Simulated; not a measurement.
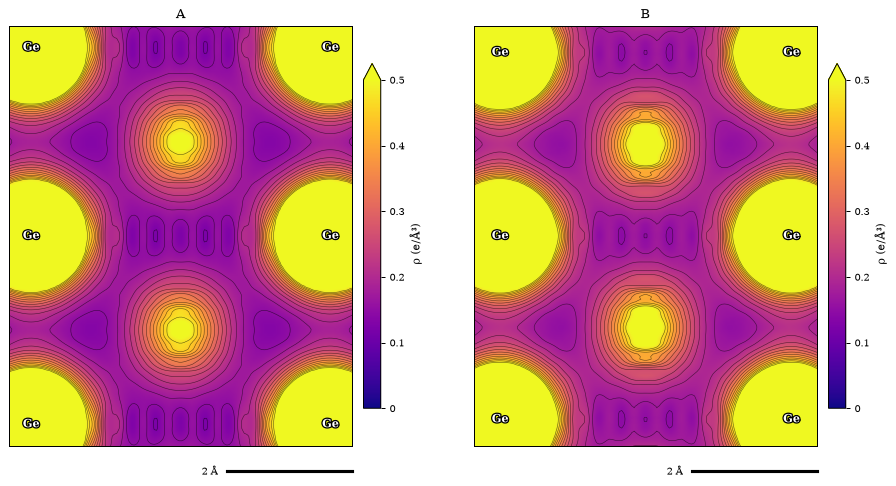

Ge. The valence charge density (pseudo) of two cells that differ in size, on the (11̄0) plane of each (indices in the axes of the calculation cell), at one length scale and on one colour scale; one has 17.5 and the other 19.0 Å³ an atom.

All numbers below come from Kohn-Sham DFT of a periodic cell, PBE0, built-in PAW.

Core electrons are frozen (PAW), and the valence fields are smoothed inside the atomic spheres.

The larger cell:

```
CELL_PARAMETERS angstrom
1.50763 -2.62883 0.00000
1.50763 2.62883 0.00000
0.00000 0.00000 4.78981
ATOMIC_POSITIONS crystal
Ge 0.33345 0.66655 0.25000
Ge 0.66655 0.33345 0.75000
```

The smaller cell: a = 2.951 Å, b = 2.951 Å, c = 4.664 Å, α = 90.00°, β = 90.00°, γ = 120.33°.

Q: Which is the denser cell? Describe the effect of the change.

A: Panel B is the smaller cell, by 8 % in volume. From the larger cell to the smaller, one Ge–Ge contact goes from 3.02 to 2.94 Å, and the density at its midpoint from 0.19 to 0.21 e/Å³; the pressure goes from −2.3 to 4.5 GPa.

Of two timed runs behind this (PBE0 single point; inputs of 2 atoms), the shorter needed 36 s of wall time and the longer 37 s, on 2 threads of Intel Xeon at 2.7 GHz. The hosts were shared, and the program was a development build.
